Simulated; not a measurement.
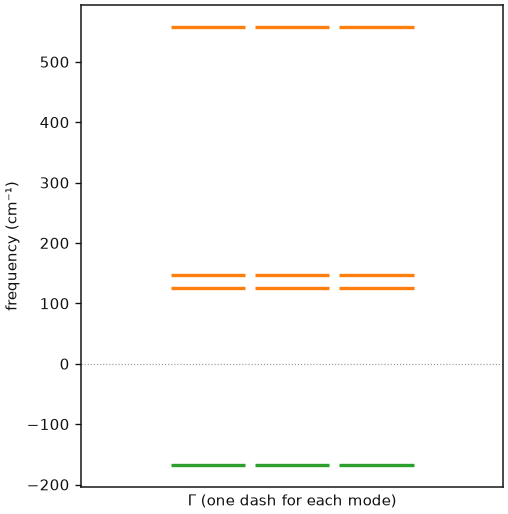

Plotted: zone-centre optical phonon frequencies (the three acoustic modes are left out) for NaNbO₃, space group Pm-3m (No. 221). Imaginary frequencies are drawn as negative.

The given structure:
```
Na Nb O
1.0
     3.92926    0.00000    0.00000
     0.00000    3.92926    0.00000
     0.00000    0.00000    3.92926
Na Nb O
1 1 3
Direct
  0.00000 0.00000 0.00000
  0.50000 0.50000 0.50000
  0.50000 0.50000 0.00000
  0.00000 0.50000 0.50000
  0.50000 0.00000 0.50000
```

Calculation: harmonic phonon frequencies at the zone centre with atoms at rest in the given cell, without the long-range term of polar modes, the three translations left out, imaginary frequencies are negative; plane waves with PAW datasets, Γ-centred k mesh. Level: PBE, no spin polarisation.

- wave cutoff: 420 eV
- k mesh: 8×8×8
- occupations: fixed
- pressure: 7 GPa
- phonon method: linear response

Question: What do the frequencies say about stability?

Answer: Three modes are imaginary, the softest at 168.2i cm⁻¹, so the structure is dynamically unstable.

Question: Where does the highest mode lie?

Answer: The highest mode lies at 558.5 cm⁻¹ (without the field of polar modes).

The computed values:

```json
{"frequency (cm⁻¹)": "-168.2"}
{"frequency (cm⁻¹)": "-168.2"}
{"frequency (cm⁻¹)": "-168.2"}
{"frequency (cm⁻¹)": "124.9"}
{"frequency (cm⁻¹)": "124.9"}
{"frequency (cm⁻¹)": "124.9"}
{"frequency (cm⁻¹)": "146.4"}
{"frequency (cm⁻¹)": "146.4"}
{"frequency (cm⁻¹)": "146.4"}
{"frequency (cm⁻¹)": "558.5"}
{"frequency (cm⁻¹)": "558.5"}
{"frequency (cm⁻¹)": "558.5"}
```

The PBE phonon run behind this took 8.8 min of wall time on one thread of Arm Neoverse N1. The command was `dft run input.yaml --threads 1 --pin off --max-ram 1228MiB --backend cpu --events-out ev --progress --plain --runs-dir out`. The host was shared with other jobs. The program was a development build.
